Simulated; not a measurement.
## Geometry relaxation, with input and output: GaN (part 3 of 3)

Continued. System: GaN (slab, 24 atoms in the cell). Method: DFT PBE+D3(BJ), scalar-relativistic, plane waves, PAW, no spin polarisation; cutoff 420 eV, 4×5×1 k-mesh, Gaussian smearing of 0.05 eV. The structure derives from an entry of the Crystallography Open Database. The input holds or restrains some coordinates. It belongs to a series of runs on one base structure; here: clean slab, lower half held.

Geometry of the input (Å; fractional positions):
```
6.3931  0.0000  0.0000
0.0000  5.2086  0.0000
0.0000  0.0000  23.4594
Ga 0.5000  0.0008  0.3623
Ga 0.0000  0.0008  0.3623
N  0.5000  0.6242  0.3623
N  0.0000  0.6242  0.3623
Ga 0.7500  0.5008  0.4017
Ga 0.2500  0.5008  0.4017
N  0.7500  0.1242  0.4017
N  0.2500  0.1242  0.4017
Ga 0.7500  0.0008  0.4803
Ga 0.2500  0.0008  0.4803
N  0.7500  0.6242  0.4803
N  0.2500  0.6242  0.4803
Ga 0.0000  0.5008  0.5197
Ga 0.5000  0.5008  0.5197
N  0.0000  0.1242  0.5197
N  0.5000  0.1242  0.5197
Ga 0.0000  0.0008  0.5983
Ga 0.5000  0.0008  0.5983
N  0.0000  0.6242  0.5983
N  0.5000  0.6242  0.5983
Ga 0.2500  0.5008  0.6377
Ga 0.7500  0.5008  0.6377
N  0.2500  0.1242  0.6377
N  0.7500  0.1242  0.6377
```

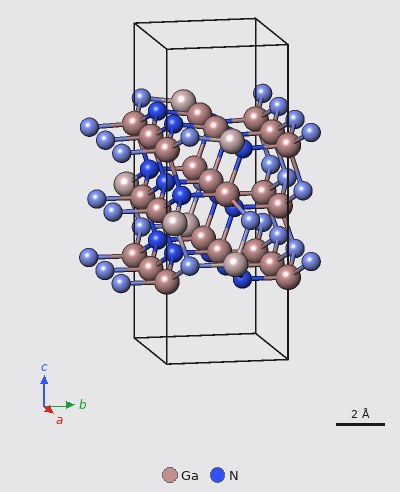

Fig. 1: The geometry at step 4 of the log (ball-and-stick view of the cell of the calculation, with the vacuum cut short, seen slightly off an axis; neighbours outside the cell are drawn fainter).

### Output, continued
```
  k-point 2: bands = ["-15.9106", "-15.7042", "-15.5943", "-15.4947", "-15.4609", "-15.2823", "-15.2754", "-15.0856", "-15.0815", "-14.9862", "-14.4638", "-14.4240", "-14.1691", "-14.1414", "-14.1388", "-14.1326", "-14.1290", "-14.0991", "-14.0990", "-14.0714", "-14.0207", "-13.9991", "-13.9836", "-13.9815", "-13.9803", "-13.9553", "-13.8069", "-13.7887", "-13.7843", "-13.7773", "-13.7672", "-13.7499", "-13.7462", "-13.6979", "-13.6781", "-13.6402", "-13.6217", "-13.6086", "-13.6039", "-13.5901", "-13.5892", "-13.5738", "-13.5435", "-13.5087", "-13.4983", "-13.4857", "-13.3539", "-13.3163", "-13.2529", "-13.2412", "-13.2341", "-13.1676", "-13.1431", "-13.1428", "-13.0669", "-13.0625", "-13.0598", "-13.0475", "-13.0119", "-12.9691", "-12.9244", "-12.9199", "-12.8588", "-12.5307", "-12.3086", "-12.2290", "-12.0657", "-11.9469", "-11.9453", "-11.7583", "-11.4333", "-11.1485", "-6.8004", "-6.6862", "-6.5303", "-6.4845", "-6.2501", "-6.1452", "-5.7485", "-5.6839", "-4.9912", "-4.8421", "-3.9273", "-3.3427", "-3.2379", "-3.1367", "-2.7531", "-2.6644", "-2.6293", "-2.4981", "-2.4223", "-2.4113", "-2.3696", "-2.0695", "-2.0245", "-1.8578", "-1.6884", "-1.6651", "-1.6394", "-1.5614", "-1.4409", "-1.3890", "-0.7179", "-0.6289", "-0.4997", "-0.1387", "-0.1051", "-0.0538", "1.6437", "2.0788", "2.7906", "3.0178", "4.0574", "4.4540", "4.5417", "4.5712", "4.6239", "4.8252", "5.0433", "5.2607", "5.3649", "5.4267", "5.8162", "5.9764", "6.1298", "6.3277", "6.8861", "7.0077", "7.0292", "7.1981", "7.3075", "7.5065"]
  k-point 8: bands = ["-15.7260", "-15.7260", "-15.5771", "-15.5771", "-15.3527", "-15.3527", "-15.1701", "-15.1701", "-15.0255", "-15.0255", "-14.4381", "-14.4381", "-14.1772", "-14.1772", "-14.1698", "-14.1698", "-14.0732", "-14.0732", "-14.0467", "-14.0467", "-14.0305", "-14.0305", "-14.0178", "-14.0178", "-13.8734", "-13.8734", "-13.8364", "-13.8364", "-13.8040", "-13.8040", "-13.7135", "-13.7135", "-13.6922", "-13.6922", "-13.6766", "-13.6766", "-13.6647", "-13.6647", "-13.5831", "-13.5831", "-13.5632", "-13.5632", "-13.5521", "-13.5521", "-13.4475", "-13.4475", "-13.3856", "-13.3856", "-13.2823", "-13.2823", "-13.1947", "-13.1947", "-13.1178", "-13.1178", "-13.1038", "-13.1038", "-13.0165", "-13.0165", "-12.9707", "-12.9707", "-12.9334", "-12.9334", "-12.7011", "-12.7011", "-12.5017", "-12.5017", "-12.2371", "-12.2371", "-11.7083", "-11.7083", "-11.4449", "-11.4449", "-6.1310", "-6.1310", "-5.8137", "-5.8137", "-5.4862", "-5.4862", "-5.0935", "-5.0935", "-5.0500", "-5.0500", "-4.2718", "-4.2718", "-3.8106", "-3.8106", "-3.3591", "-3.3591", "-2.8746", "-2.8746", "-2.5730", "-2.5730", "-2.3508", "-2.3508", "-2.1263", "-2.1263", "-1.8447", "-1.8447", "-1.5679", "-1.5679", "-1.4985", "-1.4985", "-1.3286", "-1.3286", "-0.4638", "-0.4638", "-0.0399", "-0.0399", "1.9063", "1.9063", "3.1481", "3.1481", "4.6186", "4.6186", "5.1903", "5.1903", "5.6594", "5.6594", "5.7627", "5.7627", "5.9746", "5.9746", "6.3544", "6.3544", "6.6617", "6.6617", "6.9590", "6.9590", "7.2934", "7.2934", "7.4480", "7.4480"]
--- Relaxed structure (6 steps of the walk, 6 accepted, 0 SCFs on fresh bases) ---
  F+E_penalty+E_count = -50011.96578709 eV   max|allowed force component| = 8.273e-3 eV/Å
  atoms:
    - { symbol: Ga, position: [0.5, 0.000811033, 0.36232844979999995] }
    - { symbol: Ga, position: [0.0, 0.000811033, 0.36232844979999995] }
    - { symbol: N, position: [0.5, 0.624188967, 0.36232844979999995] }
    - { symbol: N, position: [0.0, 0.624188967, 0.36232844979999995] }
    - { symbol: Ga, position: [0.75, 0.500811033, 0.4016631784] }
    - { symbol: Ga, position: [0.25, 0.500811033, 0.4016631784] }
    - { symbol: N, position: [0.75, 0.124188967, 0.4016631784] }
    - { symbol: N, position: [0.25, 0.124188967, 0.4016631784] }
    - { symbol: Ga, position: [0.75, 0.000811033, 0.4803326356999999] }
    - { symbol: Ga, position: [0.25, 0.000811033, 0.4803326356999999] }
    - { symbol: N, position: [0.75, 0.624188967, 0.4803326356999999] }
    - { symbol: N, position: [0.25, 0.624188967, 0.4803326356999999] }
    - { symbol: Ga, position: [0.0, 0.4985855009585804, 0.5174131174071218] }
    - { symbol: Ga, position: [0.5, 0.4985855009585804, 0.5174131174071218] }
    - { symbol: N, position: [0.0, 0.12299936087160346, 0.5185922777717829] }
    - { symbol: N, position: [0.5, 0.12299936087160346, 0.5185922777717829] }
    - { symbol: Ga, position: [7.53125283243716e-36, 0.00439847392356117, 0.6019462192087442] }
    - { symbol: Ga, position: [0.5, 0.00439847392356117, 0.6019462192087442] }
    - { symbol: N, position: [3.76562641621858e-36, 0.6289320273255143, 0.5991784891791178] }
    - { symbol: N, position: [0.5, 0.6289320273255143, 0.5991784891791178] }
    - { symbol: Ga, position: [0.25, 0.46974236946943304, 0.6259660110453934] }
    - { symbol: Ga, position: [0.75, 0.46974236946943304, 0.6259660110453934] }
    - { symbol: N, position: [0.25, 0.12282124096649252, 0.6367649208499548] }
    - { symbol: N, position: [0.75, 0.12282124096649252, 0.6367649208499548] }
```

### Trajectory as extended XYZ (Å, eV, eV/Å), 6 frames, from step=1 to step=6
```
24
Lattice="6.3931 0.0000 0.0000 0.0000 5.2086 0.0000 0.0000 0.0000 23.4594" Properties=species:S:1:pos:R:3:forces:R:3 step=1 energy=-50010.96760
Ga    3.1966    0.0042    8.5000    0.0000  -2.0096   1.4668
Ga    0.0000    0.0042    8.5000    0.0000  -2.0096   1.4668
N     3.1966    3.2511    8.5000    0.0000   0.6846   0.3482
N     0.0000    3.2511    8.5000    0.0000   0.6846   0.3482
Ga    4.7948    2.6085    9.4228    0.0000   1.1007  -1.4828
Ga    1.5983    2.6085    9.4228    0.0000   1.1007  -1.4828
N     4.7948    0.6468    9.4228    0.0000   0.5151  -1.1340
N     1.5983    0.6468    9.4228    0.0000   0.5151  -1.1340
Ga    4.7948    0.0042   11.2683    0.0000  -0.2957   0.4226
Ga    1.5983    0.0042   11.2683    0.0000  -0.2957   0.4226
N     4.7948    3.2511   11.2683    0.0000   0.0053   0.7940
N     1.5983    3.2511   11.2683    0.0000   0.0053   0.7940
Ga    0.0000    2.6085   12.1911    0.0000  -0.2957  -0.4227
Ga    3.1966    2.6085   12.1911    0.0000  -0.2957  -0.4227
N     0.0000    0.6468   12.1911    0.0000   0.0053  -0.7939
N     3.1966    0.6468   12.1911    0.0000   0.0053  -0.7939
Ga    0.0000    0.0042   14.0366    0.0000   1.1007   1.4828
Ga    3.1966    0.0042   14.0366    0.0000   1.1007   1.4828
N     0.0000    3.2511   14.0366    0.0000   0.5151   1.1340
N     3.1966    3.2511   14.0366    0.0000   0.5151   1.1340
Ga    1.5983    2.6085   14.9594    0.0000  -2.0096  -1.4668
Ga    4.7948    2.6085   14.9594    0.0000  -2.0096  -1.4668
N     1.5983    0.6468   14.9594    0.0000   0.6846  -0.3483
N     4.7948    0.6468   14.9594    0.0000   0.6846  -0.3483
24
Lattice="6.3931 0.0000 0.0000 0.0000 5.2086 0.0000 0.0000 0.0000 23.4594" Properties=species:S:1:pos:R:3:forces:R:3 step=2 energy=-50011.69986
Ga    3.1966    0.0042    8.5000    0.0000  -2.0169   1.4612
Ga    0.0000    0.0042    8.5000    0.0000  -2.0169   1.4612
N     3.1966    3.2511    8.5000    0.0000   0.6865   0.3505
N     0.0000    3.2511    8.5000    0.0000   0.6865   0.3505
Ga    4.7948    2.6085    9.4228    0.0000   1.1112  -1.5099
Ga    1.5983    2.6085    9.4228    0.0000   1.1112  -1.5099
N     4.7948    0.6468    9.4228    0.0000   0.5119  -1.1304
N     1.5983    0.6468    9.4228    0.0000   0.5119  -1.1304
Ga    4.7948    0.0042   11.2683    0.0000  -0.3575   0.4004
Ga    1.5983    0.0042   11.2683    0.0000  -0.3575   0.4004
N     4.7948    3.2511   11.2683    0.0000   0.0311   0.6558
N     1.5983    3.2511   11.2683    0.0000   0.0311   0.6558
Ga    0.0000    2.6065   12.1752    0.0000  -0.0102  -0.5494
Ga    3.1966    2.6065   12.1752    0.0000  -0.0102  -0.5494
N     0.0000    0.6478   12.1802    0.0000   0.0994  -0.4097
N     3.1966    0.6478   12.1802    0.0000   0.0994  -0.4097
Ga    0.0000    0.0673   14.0732    0.0000   0.0498   0.7306
Ga    3.1966    0.0673   14.0732    0.0000   0.0498   0.7306
N     0.0000    3.3088   14.0136    0.0000  -0.2064   0.9438
N     3.1966    3.3088   14.0136    0.0000  -0.2064   0.9438
Ga    1.5983    2.5148   14.7886    0.0000  -0.9058  -0.5904
Ga    4.7948    2.5148   14.7886    0.0000  -0.9058  -0.5904
N     1.5983    0.6212   14.9893    0.0000   1.0071  -0.3521
N     4.7948    0.6212   14.9893    0.0000   1.0071  -0.3521
24
Lattice="6.3931 0.0000 0.0000 0.0000 5.2086 0.0000 0.0000 0.0000 23.4594" Properties=species:S:1:pos:R:3:forces:R:3 step=3 energy=-50011.93233
Ga    3.1966    0.0042    8.5000    0.0000  -2.0080   1.4672
Ga    0.0000    0.0042    8.5000    0.0000  -2.0080   1.4672
N     3.1966    3.2511    8.5000    0.0000   0.6832   0.3677
N     0.0000    3.2511    8.5000    0.0000   0.6832   0.3677
Ga    4.7948    2.6085    9.4228    0.0000   1.0956  -1.5824
Ga    1.5983    2.6085    9.4228    0.0000   1.0956  -1.5824
N     4.7948    0.6468    9.4228    0.0000   0.5096  -1.1649
N     1.5983    0.6468    9.4228    0.0000   0.5096  -1.1649
Ga    4.7948    0.0042   11.2683    0.0000  -0.3268   0.4295
Ga    1.5983    0.0042   11.2683    0.0000  -0.3268   0.4295
N     4.7948    3.2511   11.2683    0.0000   0.0933   0.5645
N     1.5983    3.2511   11.2683    0.0000   0.0933   0.5645
Ga    0.0000    2.6077   12.1514    0.0000   0.0179  -0.1108
Ga    3.1966    2.6077   12.1514    0.0000   0.0179  -0.1108
N     0.0000    0.6472   12.1713    0.0000   0.0222  -0.0598
N     3.1966    0.6472   12.1713    0.0000   0.0222  -0.0598
Ga    0.0000    0.0606   14.1144    0.0000  -0.4356   0.2175
Ga    3.1966    0.0606   14.1144    0.0000  -0.4356   0.2175
N     0.0000    3.2853   14.0524    0.0000   0.0994   0.1355
N     3.1966    3.2853   14.0524    0.0000   0.0994   0.1355
Ga    1.5983    2.4407   14.6950    0.0000   0.5443  -0.0842
Ga    4.7948    2.4407   14.6950    0.0000   0.5443  -0.0842
N     1.5983    0.6504   14.9771    0.0000  -0.2942  -0.1786
N     4.7948    0.6504   14.9771    0.0000  -0.2942  -0.1786
24
Lattice="6.3931 0.0000 0.0000 0.0000 5.2086 0.0000 0.0000 0.0000 23.4594" Properties=species:S:1:pos:R:3:forces:R:3 step=4 energy=-50011.95836
Ga    3.1966    0.0042    8.5000    0.0000  -1.9940   1.4764
Ga    0.0000    0.0042    8.5000    0.0000  -1.9940   1.4764
N     3.1966    3.2511    8.5000    0.0000   0.6775   0.3757
N     0.0000    3.2511    8.5000    0.0000   0.6775   0.3757
Ga    4.7948    2.6085    9.4228    0.0000   1.0828  -1.6376
Ga    1.5983    2.6085    9.4228    0.0000   1.0828  -1.6376
N     4.7948    0.6468    9.4228    0.0000   0.5054  -1.2085
N     1.5983    0.6468    9.4228    0.0000   0.5054  -1.2085
Ga    4.7948    0.0042   11.2683    0.0000  -0.3446   0.4043
Ga    1.5983    0.0042   11.2683    0.0000  -0.3446   0.4043
N     4.7948    3.2511   11.2683    0.0000   0.0785   0.5799
N     1.5983    3.2511   11.2683    0.0000   0.0785   0.5799
Ga    0.0000    2.5899   12.1324    0.0000   0.0904  -0.0140
Ga    3.1966    2.5899   12.1324    0.0000   0.0904  -0.0140
N     0.0000    0.6451   12.1612    0.0000  -0.1303   0.0948
N     3.1966    0.6451   12.1612    0.0000  -0.1303   0.0948
Ga    0.0000    0.0138   14.1314    0.0000   0.1633  -0.1869
Ga    3.1966    0.0138   14.1314    0.0000   0.1633  -0.1869
N     0.0000    3.2771   14.0527    0.0000  -0.0212   0.0288
N     3.1966    3.2771   14.0527    0.0000  -0.0212   0.0288
Ga    1.5983    2.4551   14.6812    0.0000  -0.0940  -0.0118
Ga    4.7948    2.4551   14.6812    0.0000  -0.0940  -0.0118
N     1.5983    0.6474   14.9226    0.0000  -0.0114   0.1009
N     4.7948    0.6474   14.9226    0.0000  -0.0114   0.1009
24
Lattice="6.3931 0.0000 0.0000 0.0000 5.2086 0.0000 0.0000 0.0000 23.4594" Properties=species:S:1:pos:R:3:forces:R:3 step=5 energy=-50011.96551
Ga    3.1966    0.0042    8.5000    0.0000  -1.9974   1.4719
Ga    0.0000    0.0042    8.5000    0.0000  -1.9974   1.4719
N     3.1966    3.2511    8.5000    0.0000   0.6783   0.3733
N     0.0000    3.2511    8.5000    0.0000   0.6783   0.3733
Ga    4.7948    2.6085    9.4228    0.0000   1.0869  -1.6258
Ga    1.5983    2.6085    9.4228    0.0000   1.0869  -1.6258
N     4.7948    0.6468    9.4228    0.0000   0.5069  -1.1901
N     1.5983    0.6468    9.4228    0.0000   0.5069  -1.1901
Ga    4.7948    0.0042   11.2683    0.0000  -0.3443   0.4037
Ga    1.5983    0.0042   11.2683    0.0000  -0.3443   0.4037
N     4.7948    3.2511   11.2683    0.0000   0.0652   0.5596
N     1.5983    3.2511   11.2683    0.0000   0.0652   0.5596
Ga    0.0000    2.5957   12.1364    0.0000   0.0147   0.0309
Ga    3.1966    2.5957   12.1364    0.0000   0.0147   0.0309
N     0.0000    0.6404   12.1667    0.0000  -0.0011  -0.0410
N     3.1966    0.6404   12.1667    0.0000  -0.0011  -0.0410
Ga    0.0000    0.0223   14.1169    0.0000  -0.0089   0.0426
Ga    3.1966    0.0223   14.1169    0.0000  -0.0089   0.0426
N     0.0000    3.2756   14.0566    0.0000  -0.0149  -0.0264
N     3.1966    3.2756   14.0566    0.0000  -0.0149  -0.0264
Ga    1.5983    2.4453   14.6834    0.0000  -0.0079   0.0046
Ga    4.7948    2.4453   14.6834    0.0000  -0.0079   0.0046
N     1.5983    0.6372   14.9349    0.0000   0.0224  -0.0031
N     4.7948    0.6372   14.9349    0.0000   0.0224  -0.0031
24
Lattice="6.3931 0.0000 0.0000 0.0000 5.2086 0.0000 0.0000 0.0000 23.4594" Properties=species:S:1:pos:R:3:forces:R:3 step=6 energy=-50011.96579
Ga    3.1966    0.0042    8.5000    0.0000  -1.9967   1.4731
Ga    0.0000    0.0042    8.5000    0.0000  -1.9967   1.4731
N     3.1966    3.2511    8.5000    0.0000   0.6781   0.3733
N     0.0000    3.2511    8.5000    0.0000   0.6781   0.3733
Ga    4.7948    2.6085    9.4228    0.0000   1.0848  -1.6224
Ga    1.5983    2.6085    9.4228    0.0000   1.0848  -1.6224
N     4.7948    0.6468    9.4228    0.0000   0.5068  -1.1926
N     1.5983    0.6468    9.4228    0.0000   0.5068  -1.1926
Ga    4.7948    0.0042   11.2683    0.0000  -0.3409   0.4042
Ga    1.5983    0.0042   11.2683    0.0000  -0.3409   0.4042
N     4.7948    3.2511   11.2683    0.0000   0.0666   0.5714
N     1.5983    3.2511   11.2683    0.0000   0.0666   0.5714
Ga    0.0000    2.5969   12.1382    0.0000  -0.0025  -0.0083
Ga    3.1966    2.5969   12.1382    0.0000  -0.0025  -0.0083
N     0.0000    0.6407   12.1659    0.0000   0.0039   0.0072
N     3.1966    0.6407   12.1659    0.0000   0.0039   0.0072
Ga    0.0000    0.0229   14.1213    0.0000  -0.0002  -0.0036
Ga    3.1966    0.0229   14.1213    0.0000  -0.0002  -0.0036
N     0.0000    3.2758   14.0564    0.0000   0.0041   0.0017
N     3.1966    3.2758   14.0564    0.0000   0.0041   0.0017
Ga    1.5983    2.4467   14.6848    0.0000  -0.0002  -0.0009
Ga    4.7948    2.4467   14.6848    0.0000  -0.0002  -0.0009
N     1.5983    0.6397   14.9381    0.0000  -0.0039  -0.0032
N     4.7948    0.6397   14.9381    0.0000  -0.0039  -0.0032
```

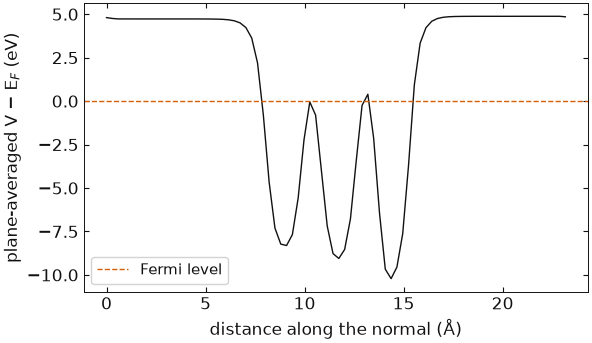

Fig. 2: Plane average of the electrostatic potential energy of an electron across the cell, from the Fermi level. The vacuum level lies 4.88 eV above the Fermi level on the upper side and 4.73 eV on the lower.

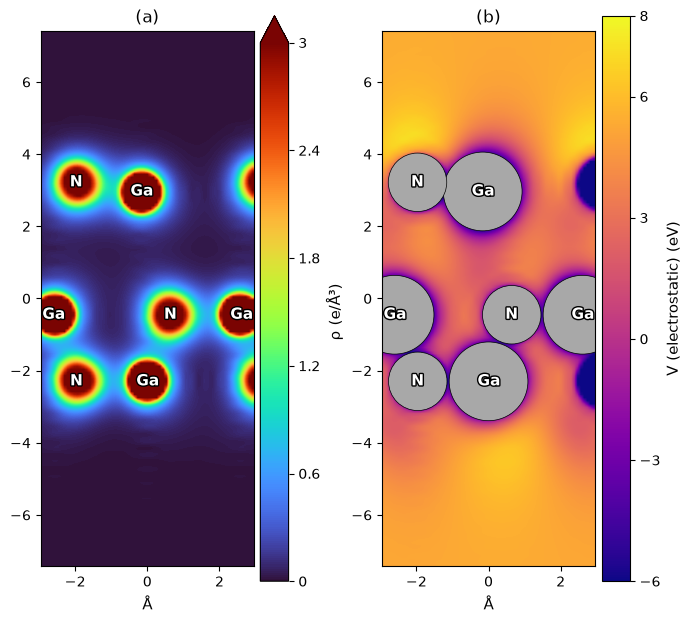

Fig. 3: (a) valence charge density (pseudo); (b) electrostatic potential energy of an electron on the (100) plane of the calculation cell, a cut from vacuum to vacuum. Grey discs, where drawn, cover atomic cores. The section cuts through Ga and N sites. Ga–N (1.82 Å): ρ is about 0.98 e/Å³ halfway. Ga–N (1.96 Å): ρ is about 0.72 e/Å³ halfway. The density dies away to nearly zero in the vacuum. In a PAW calculation such maps are meaningful between the atoms, not at the nuclei.

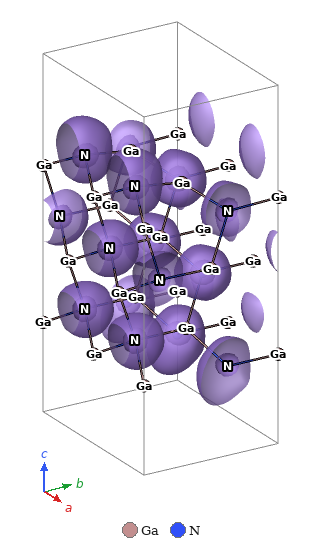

Fig. 4: Isosurface of the ELF at 0.65 (purple), seen at an oblique angle. Core shells and regions of very low density are left out. Sticks mark near contacts. Values along some short contacts: Ga–N (1.82 Å): the ELF is about 0.55 at the midpoint. Ga–N (1.90 Å): the ELF is about 0.50 at the midpoint.

### Key numbers

| quantity | value |
| --- | --- |
| outcome | converged under the restraints of the input |
| electrons treated | 216 |
| free energy | −50011.9658 eV |
| vacuum level above the Fermi level, top face | 4.88 eV |
| vacuum level above the Fermi level, bottom face | 4.73 eV |
| Fermi energy | 0.534 eV |
| gap on the k-point mesh | 0.70 eV |
| final volume | 781.18 Å³ |
| vacuum level above the Fermi level (upper face) | 4.88 eV |
| largest force (length of the vector) at the end, held atoms and coordinates included | 2.481 eV/Å |
| wall time | 62 s (CPU time 4.1 min) |
| peak memory | 2.4 GiB |

### Remarks

The program warns: the exchange-correlation potential is rough where the density is thin.
